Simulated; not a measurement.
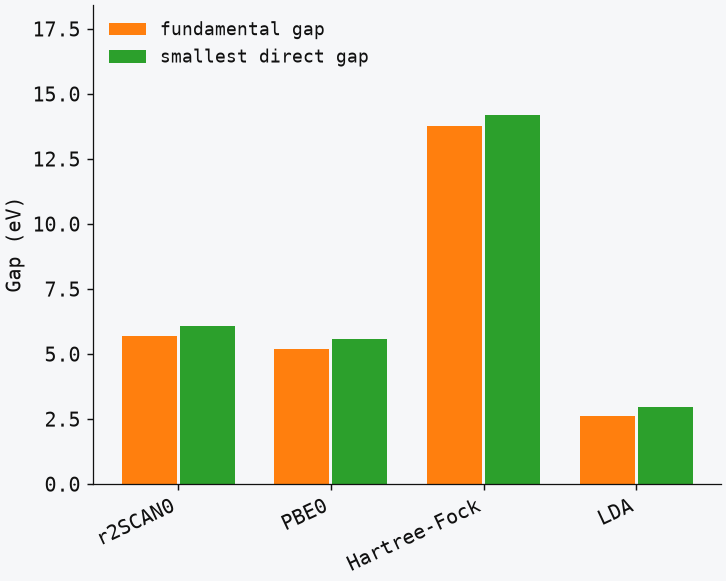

Gaps of MgZnO2, space group R-3m (No. 166), 4 atoms in the cell, at several levels of theory on one cell (plane waves and PAW; edges over the mesh and the special points).

Question: How does the gap depend on the level, and does its kind change?

Answer: In rising order: LDA 2.63 eV, PBE0 5.19 eV, r2SCAN0 5.71 eV and Hartree-Fock 13.76 eV. It is indirect at every level.

Timing: 4 timed runs behind this (inputs of 4 atoms) needed 1.1 to 59 s of wall time each, on 2 threads of AMD EPYC 9R45 (Zen 5). The hosts were shared, so the times are rough. The program was a development build.
